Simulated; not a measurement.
Input of the run:

```yaml
crystal:
  lattice:
    - [0.0, 3.2724613356, 3.2724613356]
    - [3.2724613356, 0.0, 3.2724613356]
    - [3.2724613356, 3.2724613356, 0.0]
  atoms:
    - { symbol: Sb, position: [0.0, 0.0, 0.0] }
    - { symbol: Li, position: [0.25, 0.25, 0.25] }
    - { symbol: Li, position: [0.75, 0.75, 0.75] }
    - { symbol: Li, position: [0.5, 0.5, 0.5] }
hamiltonian:
  xc: r2scan
  pseudopotentials: { kind: paw }
kpoints:
  mp_grid: { grid: [7, 7, 7] }
  band_path:
    path:
      - [[0.0, 0.0, 0.0], [0.5, 0.0, 0.5], [0.5, 0.25, 0.75], [0.375, 0.375, 0.75], [0.0, 0.0, 0.0], [0.5, 0.5, 0.5], [0.625, 0.25, 0.625], [0.5, 0.25, 0.75], [0.5, 0.5, 0.5], [0.375, 0.375, 0.75]]
      - [[0.625, 0.25, 0.625], [0.5, 0.0, 0.5]]
    npoints: 14
scf:
  occupations: { method: fermi_dirac, width: 0.05 }
  n_extra_bands: 10
output:
  forces: true
  stress: true
  eigenvalues: true
  fatbands: true
```

System: Li$_{3}$Sb, space group Fm-3m, 4 atoms in the primitive cell.

Computed with an electronic-structure code: r2SCAN, built-in PAW, no spin polarisation, no spin-orbit coupling, 7×7×7 k mesh, 500 eV cutoff, Fermi-Dirac smearing of 0.05 eV.

Predict the main features of the band structure and density of states. The path is Γ–X–W–K–Γ–L–U–W–L–K|U–X.

The bands leave a gap. The gap along this path is 1.10 eV and indirect, from the valence-band top between K and Γ to the conduction-band bottom at X; the smallest direct gap is 3.01 eV, at Γ. At Γ the top valence band lies only 0.01 eV lower. The top valence band spans 2.5 eV and the lowest conduction band 2.4 eV. The direct gaps are 3.30 eV at X, 3.74 eV at K and 3.74 eV at U.

Spin-orbit coupling is left out, which matters for Sb. The PAW data sets were made with another functional. LDA, GGA and most meta-GGA functionals understate gaps. The cell comes from a database of computed structures, and whether it is the stable form of this composition wasn't checked.

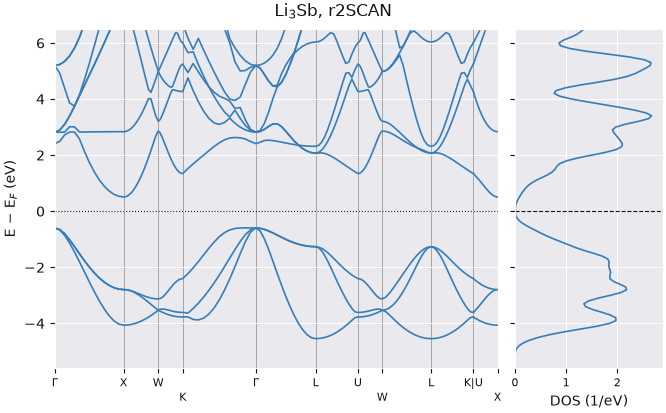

Band structure and density of states. Energies are counted from the Fermi level. The DOS curve is built from the levels of the k mesh with Gaussians 0.55 eV wide, which also blur the band edges; ripples of that width can come from the mesh.

The r2SCAN band structure behind this (4 atoms in its input) needed 17 s of wall time on 2 threads of Arm Neoverse N1, with a peak memory of 0.53 GiB. Launch command: `dft run input.yaml --threads 2 --pin off --max-ram 5632MiB --backend cpu --events-out ev --progress --plain --runs-dir out`. The host was shared with other jobs. The program was a development build.
